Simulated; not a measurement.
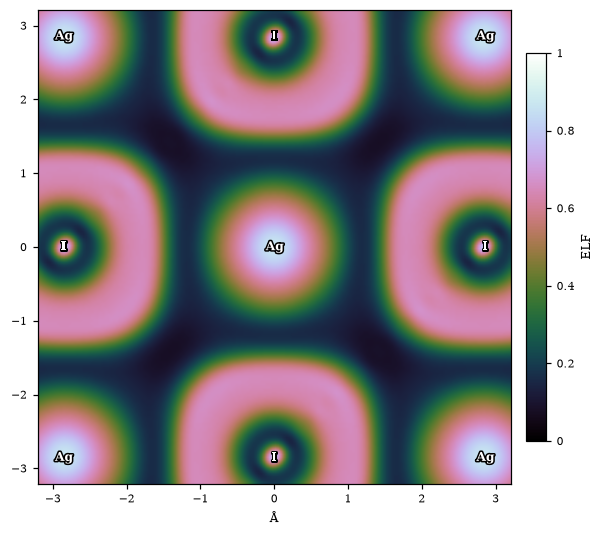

The picture shows: AgI. Electron localisation function on the (001) plane of the conventional cell.

Space group Fm-3m; computed pressure about 7 GPa in this cell.

These are results of an electronic-structure code, DFT, LDA, PAW with the program's default frozen-core files, scalar-relativistic; relaxation of cell and atoms, not measurements.

```yaml
crystal:
  lattice:
    - [5.71168, 0.00000, 0.00000]
    - [0.00000, 5.71168, 0.00000]
    - [0.00000, 0.00000, 5.71168]
  atoms:
    - { symbol: Ag, position: [0.50000, 0.00000, 0.00000] }
    - { symbol: Ag, position: [0.00000, 0.50000, 0.00000] }
    - { symbol: Ag, position: [0.00000, 0.00000, 0.50000] }
    - { symbol: Ag, position: [0.50000, 0.50000, 0.50000] }
    - { symbol: I, position: [0.00000, 0.00000, 0.00000] }
    - { symbol: I, position: [0.50000, 0.50000, 0.00000] }
    - { symbol: I, position: [0.50000, 0.00000, 0.50000] }
    - { symbol: I, position: [0.00000, 0.50000, 0.50000] }
```

Read the bonding off the picture.

Answer. The section cuts through Ag and I sites. Ag–I (2.86 Å): the ELF is about 0.30 at the midpoint and 0.15 at its lowest between the atoms. The features right at Ag lie inside the PAW spheres, where the map follows smoothed inner orbitals and isn't to be read closely.

Timing: the LDA relaxation behind this (2 atoms in its input) took 21 s of wall time on one thread of Intel Xeon Platinum 8488C (Sapphire Rapids), with a peak memory of 0.44 GiB. The command was `dft run input.yaml --threads 1 --pin off --max-ram 3072MiB --backend cpu --events-out ev --progress --plain --runs-dir out`. The host was shared, and the program was a development build.
